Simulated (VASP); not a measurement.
**A series of single points on CrNi**

System: CrNi (R-3m, 2 atoms in the cell).
Method: Kohn-Sham DFT of a periodic cell, PBE, VASP PAW PBE potentials, recommended, spin-polarised (VASP 6.6.1).

The 7 runs differ only in the geometry, by an even scaling of the cell at fixed fractional positions. The structure derives from a Materials Project entry.

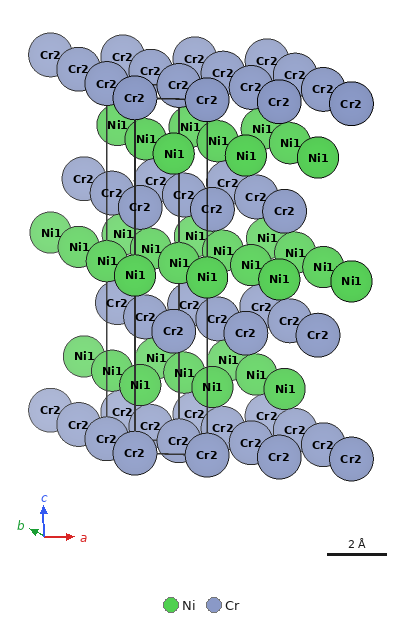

Figure 1. The structure of run 4 (spheres-only view of the cell 3 times as large as that of the calculation, set on its symmetry axes, repeated 3 × 3 × 1, seen slightly off an axis; atoms are numbered from 1 in the order of the input).

### INCAR of run 4
```
  PREC = Accurate
  ENCUT = 520
  EDIFF = 1E-7
  ISMEAR = -1
  SIGMA = 0.05
  LREAL = False
  LASPH = True
  NELM = 100
  ALGO = Normal
  ISIF = 2
  LWAVE = False
  LCHARG = True
  ISPIN = 2
  MAGMOM = 1 3
  LORBIT = 11
  LMAXMIX = 4
  GGA = PE
  LELF = True
  LVHAR = True
  NBANDS = 22
```

### KPOINTS of run 4
```
Automatic mesh
0
Gamma
  12 12 12
```

### POSCAR of run 4
```
CrNi
1.0
    1.2444927944      0.7185082499      4.1478027932
   -1.2444927944      0.7185082499      4.1478027932
    0.0000000000     -1.4370164997      4.1478027932
Ni Cr
1 1
Direct
    0.5000000000      0.5000000000      0.5000000000
    0.0000000000      0.0000000000      0.0000000000
```

Command:
```bash
cat potpaw_PBE.64/Ni/POTCAR potpaw_PBE.64/Cr_pv/POTCAR > POTCAR
mpirun -np 1 vasp_std > vasp.out
```

Lattice vectors (Å) and fractional positions of run 4:
```
   1.244493    0.718508    4.147803
  -1.244493    0.718508    4.147803
   0.000000   -1.437016    4.147803
Ni  0.500000  0.500000  0.500000
Cr  0.000000  0.000000  0.000000
```

Run 6 has the same physical settings and fractional positions; its lattice vectors (Å) are:
```
   1.260870    0.727963    4.202385
  -1.260870    0.727963    4.202385
   0.000000   -1.455927    4.202385
```

### Results, with one run withheld

```tsv
run	volume per atom (Å³)	free energy per atom, from the lowest run given (meV)	pressure (GPa)
1	10.459	39.56	18.25
2	10.682	18.54	12.08
3	10.904	5.64	6.56
4	11.127	0.00	1.61
5	11.349	0.86	−2.81
6	11.572	?	?
7	11.794	19.45	−10.29
```

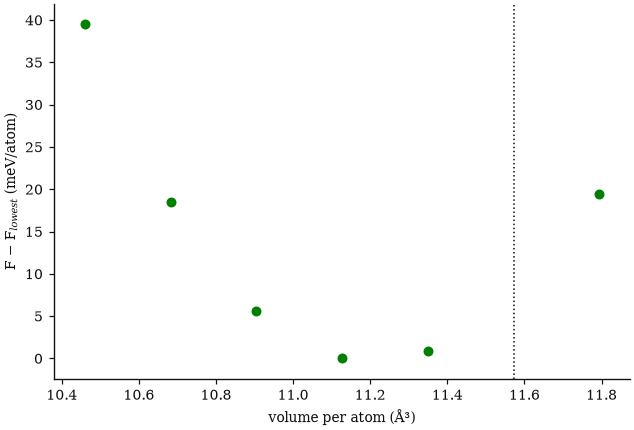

Figure 2. Free energy per atom of the runs given; the dotted line marks run 6.

What should run 6 give?

A cubic polynomial in V^(−2/3) (the Birch–Murnaghan form), fitted to the 6 runs given, misses them by at most 0.02 meV per atom. With x = V^(−2/3) − 0.20171 Å⁻², it reads F = 1.4229 + 1811 x + 4.5038e+05 x² + 5.4572e+05 x³ (meV per atom). At run 6 it gives 7.56 meV per atom, and the run itself gives 7.55. The slope of the fit gives a pressure −dF/dV of −6.77 GPa there, and the run prints −6.76 GPa. The fit has its minimum at 11.206 Å³ per atom, where V d²F/dV² gives 227 GPa. Cell shape and fractional positions are held, so this is the stiffness under even scaling; the relaxed bulk modulus wasn't computed.

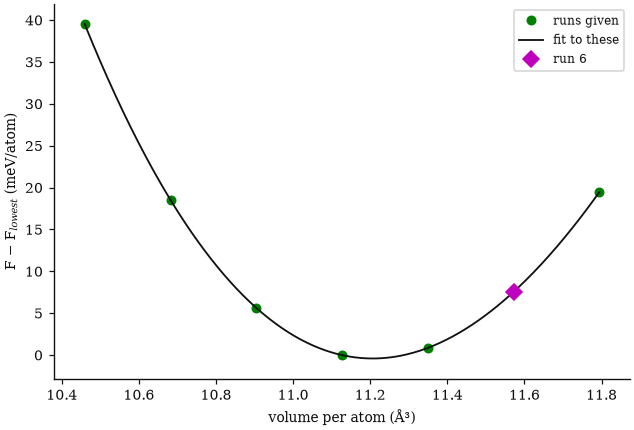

Figure 3. The fit and the withheld run.

### OSZICAR and lines of OUTCAR (run 6)
```
N       E                     dE             d eps       ncg     rms          rms(c)
DAV:   1     0.161260966527E+03    0.16126E+03   -0.11128E+04 17392   0.132E+03
DAV:   2    -0.103473599533E+02   -0.17161E+03   -0.16309E+03 16866   0.305E+02
DAV:   3    -0.164302308636E+02   -0.60829E+01   -0.59930E+01 19028   0.680E+01
DAV:   4    -0.164909508153E+02   -0.60720E-01   -0.60705E-01 18244   0.659E+00
DAV:   5    -0.164923057350E+02   -0.13549E-02   -0.13549E-02 19634   0.100E+00    0.189E+01
DAV:   6    -0.194496382069E+02   -0.29573E+01   -0.44182E+01 19200   0.883E+01    0.222E+01
DAV:   7    -0.152247758861E+02    0.42249E+01   -0.17202E+01 20590   0.522E+01    0.115E+01
DAV:   8    -0.150808278961E+02    0.14395E+00   -0.10679E+01 21406   0.301E+01    0.731E+00
DAV:   9    -0.146948692929E+02    0.38596E+00   -0.98746E-01 20998   0.114E+01    0.170E+00
DAV:  10    -0.146856045996E+02    0.92647E-02   -0.48688E-02 21426   0.169E+00    0.102E+00
DAV:  11    -0.146897767867E+02   -0.41722E-02   -0.27018E-02 21104   0.156E+00    0.390E-01
DAV:  12    -0.146893872974E+02    0.38949E-03   -0.26414E-03 18256   0.585E-01    0.244E-01
DAV:  13    -0.146898810872E+02   -0.49379E-03   -0.21269E-03 20192   0.395E-01    0.142E-01
DAV:  14    -0.146901895171E+02   -0.30843E-03   -0.34842E-04 20658   0.155E-01    0.791E-02
DAV:  15    -0.146903172313E+02   -0.12771E-03   -0.21385E-04 20676   0.111E-01    0.499E-02
DAV:  16    -0.146903661453E+02   -0.48914E-04   -0.14570E-04 20134   0.955E-02    0.224E-02
DAV:  17    -0.146903672576E+02   -0.11123E-05   -0.13513E-05 18108   0.336E-02    0.792E-03
DAV:  18    -0.146903683822E+02   -0.11246E-05   -0.16640E-06 21352   0.850E-03    0.365E-03
DAV:  19    -0.146903687810E+02   -0.39874E-06   -0.11689E-06 18692   0.844E-03    0.223E-03
DAV:  20    -0.146903688169E+02   -0.35971E-07   -0.12894E-07  9850   0.263E-03
   1 F= -.14690369E+02 E0= -.14677212E+02  d E =-.263141E-01  mag=     0.0001
[... from OUTCAR:]
  free energy    TOTEN  =       -14.69036882 eV
  energy without entropy =      -14.66405476  energy(sigma->0) =      -14.67721179
 E-fermi :   9.7652     XC(G=0): -13.2888     alpha+bet :-17.5825
  free  energy   TOTEN  =       -14.6903688169 eV
  energy  without entropy=      -14.6640547593  energy(sigma->0) =      -14.67721179
```

Wall-clock times with 2 atoms in the input: PBE equation of state (6 runs), 4.6 to 8.4 min each; PBE single point, 8.3 min. They ran on one MPI rank of Intel Xeon Platinum 8259CL (Skylake/Cascade Lake). Each time covers all that its run computed. The hosts were shared, so the times are rough.
